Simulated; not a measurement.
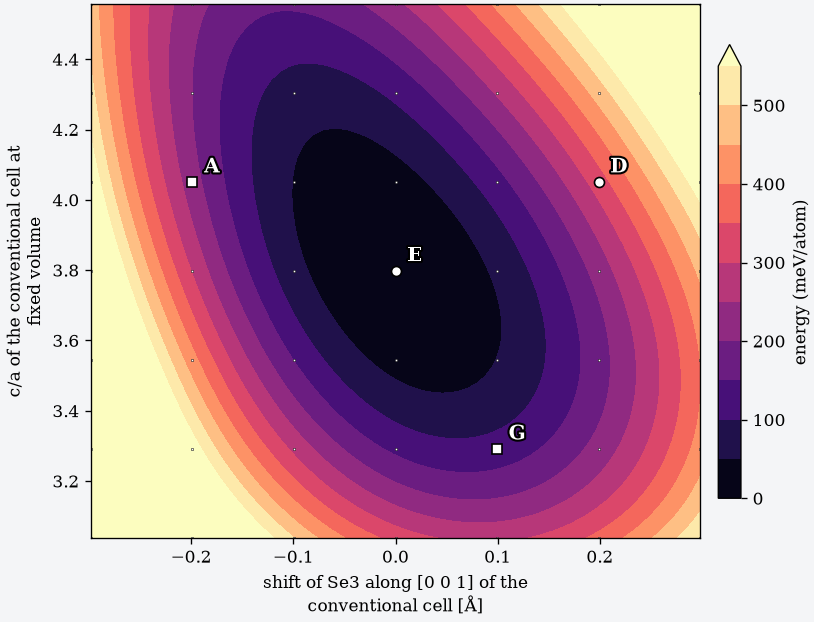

MoSe₂ (P6_3/mmc, No. 194; 6 atoms in the cell). 
- The energy is mapped over a free internal coordinate and the cell.
- Coordinates scanned: (1) shift of Se3 along [0 0 1] of the conventional cell, Cartesian (0 0 1), its symmetry partners moved as symmetry demands (measured in the relaxed cell); (2) c/a of the conventional cell at fixed volume.
- Nothing is relaxed (all other coordinates fixed).
- Grid: 7 × 7 points.
- Points are written as (first, second).
- Energies: meV/atom, counted from the lowest grid point.
- The band gap closes in part of the range.
- These are results of an electronic-structure code, DFT LDA+D3(BJ), scalar-relativistic, plane waves, PAW, not measurements. Settings: cutoff 420 eV, k-mesh 12×12×4 in the order of the run's cell vectors, gaussian smearing 0.05 eV, no spin polarisation.

Drawn: filled contours, dots at the grid points, one colour for all values above the top of the scale, lettered points. Between grid points the surface is interpolated.

**What kind of point is each of A, D, E: minimum, saddle, maximum or slope?**

A: on a slope; D: on a slope; E: minimum. (In these two coordinates alone; a stationary point may lie a little off the grid point.)

**Rank the lettered points by energy, lowest first.**

E (0 meV/atom), G (122 meV/atom), A (222 meV/atom), D (324 meV/atom).

PAW datasets: the set soft_1.

Time and hardware: the run behind this (6 atoms in its input) needed 16 min of wall time on 2 threads of Arm Neoverse N1. Launch command: `dft run input.yaml --threads 2 --pin off --max-ram 4096MiB --backend cpu --events-out ev --progress --plain --runs-dir out`. The host was shared, so the time is rough. The program was a development build.
